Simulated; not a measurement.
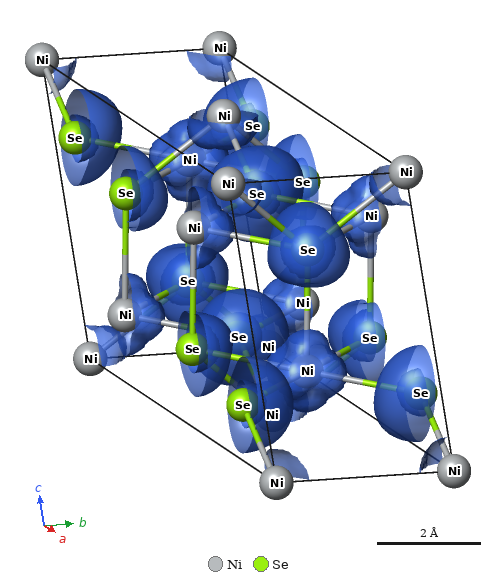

*Ni3Se4. Density of the Kohn–Sham states from 0.0 to +1.2 eV about the Fermi level (the empty states just over the Fermi level), scaled to one electron a cell: blue surface at 0.015 1/Å³, in the conventional cell seen slightly off an axis.*

Space group C2/m; not relaxed (largest force 0.8 eV/Å); the calculation finds a residual pressure of about −8 GPa at this fixed cell; spin-polarised.

Theory: DFT LDA, scalar-relativistic, plane waves, PAW.

Core electrons are frozen (PAW), so the fields are smoothed inside the atomic spheres.

Which atoms and orbitals make up these states?

Answer. Löwdin projections on the PAW files' atomic orbitals give Se 4p (60 %) and Ni 3d (40 %).
- In space (atomic cells sized by Bader volumes) the density divides as Se about 55 % and Ni about 45 %.
- It nearly vanishes midway along the shortest Ni–Ni contact.
- Little of the density lies between the atoms' surroundings.

Time and hardware: of two timed runs behind this (inputs of 7 atoms), the shorter needed 5 min of wall time and the longer 6.5 min, on 2 threads of Arm Neoverse N1. The hosts were shared, and the program was a development build.
